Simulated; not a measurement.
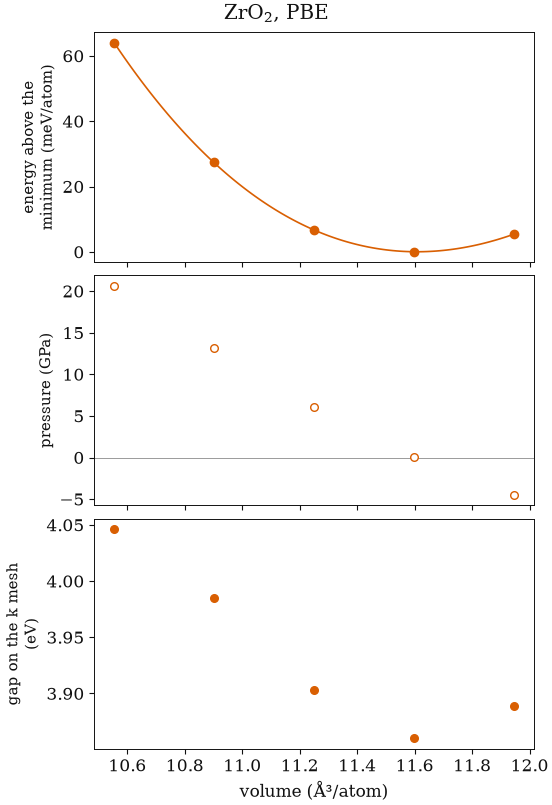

The plot gives the computed energy above the minimum, pressure and gap on the k mesh against volume for ZrO₂, space group Pca2_1 (No. 29).

Cell as given: a = 5.324 Å, b = 5.098 Å, c = 5.128 Å, α = 90.00°, β = 90.00°, γ = 90.00°; 12 atoms.

Calculation: third-order Birch-Murnaghan fit to density functional energies at scaled volumes of the given relaxed cell, shape and atoms relaxed at each volume (as far as symmetry leaves them free); energies count from the fitted minimum; plane waves with PAW datasets, Γ-centred k mesh. Level: PBE, no spin polarisation.

wave cutoff 420 eV; k mesh 4×6×6; occupations Gaussian; smearing width 0.02 eV.

Give the fitted equation-of-state parameters.

Answer. A third-order Birch–Murnaghan fit gives V0 = 11.61 Å³/atom, B0 = 184 GPa and B′ = 3.8.

Read off the course of the pressure.

Answer. It falls from 20.63 GPa at volume 10.554 Å³/atom to −4.49 GPa at 11.946 Å³/atom, and changes sign near 11.60 Å³/atom.

Timing: 5 of the runs behind this (inputs of 12 atoms) needed 2.3 to 3.4 min of wall time each (median 2.5 min), on 2 threads of Intel Xeon Platinum 8259CL (Skylake/Cascade Lake). The hosts were shared, and the program was a development build.
